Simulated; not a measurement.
Take the following structure.

```cif
data_structure
_symmetry_space_group_name_H-M 'P 1'
_symmetry_Int_Tables_number 1
_cell_length_a 3.8985
_cell_length_b 3.8985
_cell_length_c 12.2196
_cell_angle_alpha 90.000
_cell_angle_beta 90.000
_cell_angle_gamma 89.372
_cell_volume 185.70
loop_
_atom_site_label
_atom_site_type_symbol
_atom_site_fract_x
_atom_site_fract_y
_atom_site_fract_z
_atom_site_occupancy
Fe1 Fe 0.50000 0.00000 0.75000 1
As1 As 0.50000 0.50000 0.86120 1
Fe2 Fe 0.50000 0.00000 0.25000 1
As2 As 0.00000 0.00000 0.36120 1
Fe3 Fe 0.00000 0.50000 0.25000 1
As3 As 0.50000 0.50000 0.13880 1
Fe4 Fe 0.00000 0.50000 0.75000 1
As4 As 0.00000 0.00000 0.63880 1
Sr1 Sr 0.50000 0.50000 0.50000 1
Sr2 Sr 0.00000 0.00000 0.00000 1
```

> What crystal do these data define?

The solid is SrFe$_{2}$As$_{2}$. Strictly the space group is Fmmm (No. 69, within 0.01 Å). It is a distorted form of a body-centred tetragonal structure, space group I4/mmm (No. 139) within 0.25 Å: ThCr₂Si₂ type. Atoms per cell: 10 (2 Sr, 4 Fe, 4 As). The polyhedra are FeAs4 tetrahedra; they share corners and edges. The Fe atoms are each bonded to four As in a tetrahedral arrangement at 2.38 Å. Each As atom has four Fe and four Sr (2.38 Å to Fe, 3.22 to 3.25 Å to Sr) around it. Sr is coordinated by eight As in a distorted cubic arrangement at 3.22 to 3.25 Å. Some metal-metal contacts may not be counted. With all bonds counted the structure is a three-dimensional framework. Leaving out the bonds to Sr, what remains is FeAs layers parallel to (001).

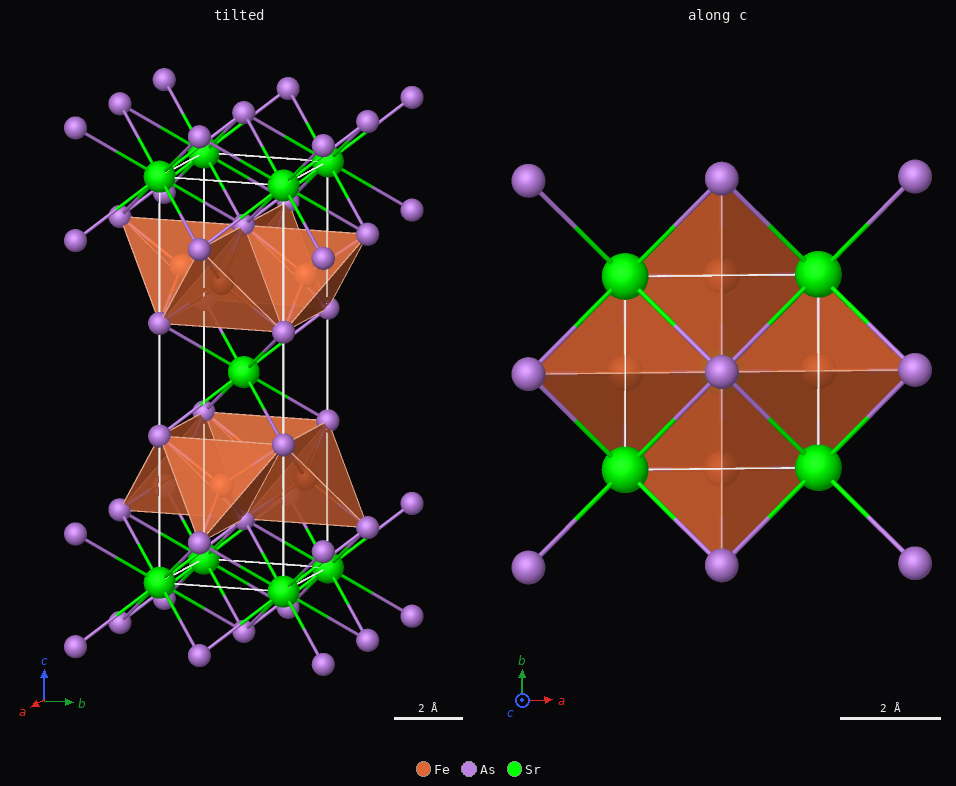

A polyhedral picture of a crystal structure, seen slightly off an axis and along the c axis. The frame is the drawn cell (a repeat of the simulation cell); atoms at its boundary are shown with their periodic copies. Some atoms of the next cells are drawn as well.

Note that this is a structure as deposited in the Crystallography Open Database, scaled to 98.1 % of the listed volume, and that it hasn't been relaxed. The program was used for an electronic-structure calculation on it.

At this level of theory the cell isn't at rest (stretched, at -8 GPa and forces up to 1.6 eV/Å), so its distances can differ from those at equilibrium, the more so the softer the solid.

Run time: the run behind this (5 atoms in its input) took 88 s (wall time) on one thread (processor not recorded). The program was a development build.
